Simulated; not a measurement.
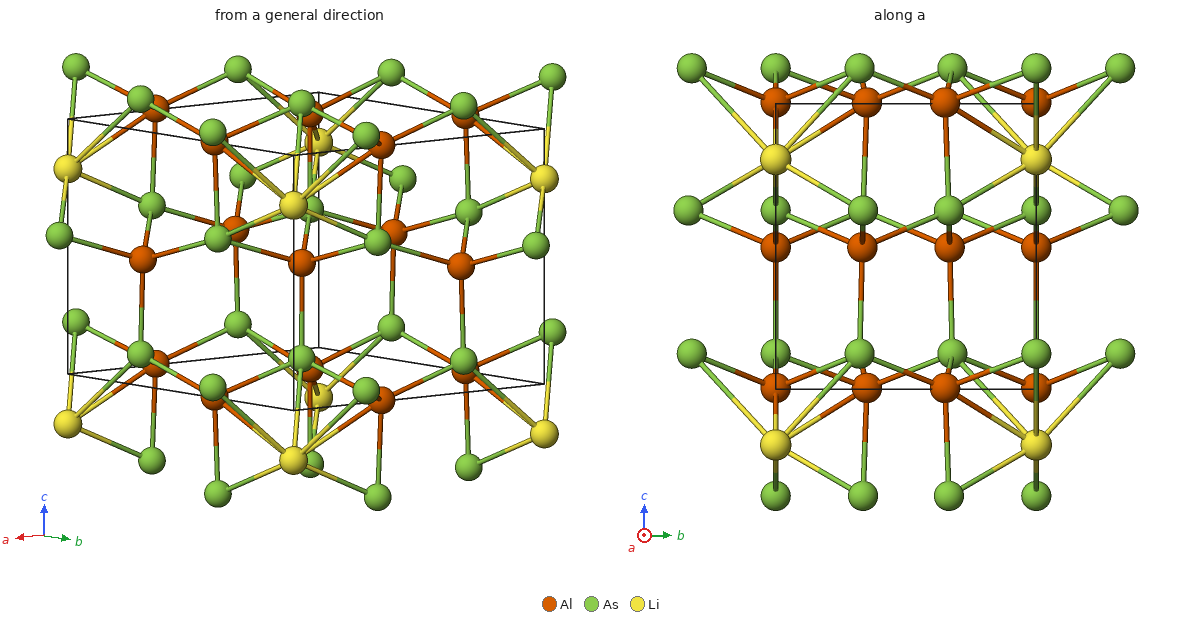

The crystal in a ball-and-stick representation, seen from a general direction and along the a axis. Lines trace the edges of the conventional unit cell. Some atoms of the next cells are drawn as well.

Edges and angles: a = 7.00 Å, b = 7.00 Å, c = 6.64 Å, α = 90.00°, β = 90.00°, γ = 120.00°.

A stick is drawn for Al–As up to 3.09 Å, Al–Li up to 3.02 Å, As–Li up to 3.21 Å (cut-off distances).

The composition is LiAl6As6.

### Which of the 230 space groups is it?

P31m (No. 157), with Al on 3c, Al on 3c, As on 3c, As on 3c and Li on 1a.

### What is As bonded to?

Four Al and one Li (about 2.4 to 2.5 Å to Al, 2.6 to 3.1 Å to Li).

### Does the bonding give isolated units, chains, sheets or a framework?

The bonds build a three-dimensional framework.

Provenance: a structure listed in the Materials Project, repeated into a supercell with a point defect put in. Later steps of the study changed the cell or its atoms. The program was used for an electronic-structure calculation on it.

Cost: a run of the PBE path search behind this (13 atoms in its input) took 96 s (wall time) on 4 threads of Arm Neoverse V2, with a peak memory of 1.5 GiB. The host was shared, so the time is rough. The program was a development build.
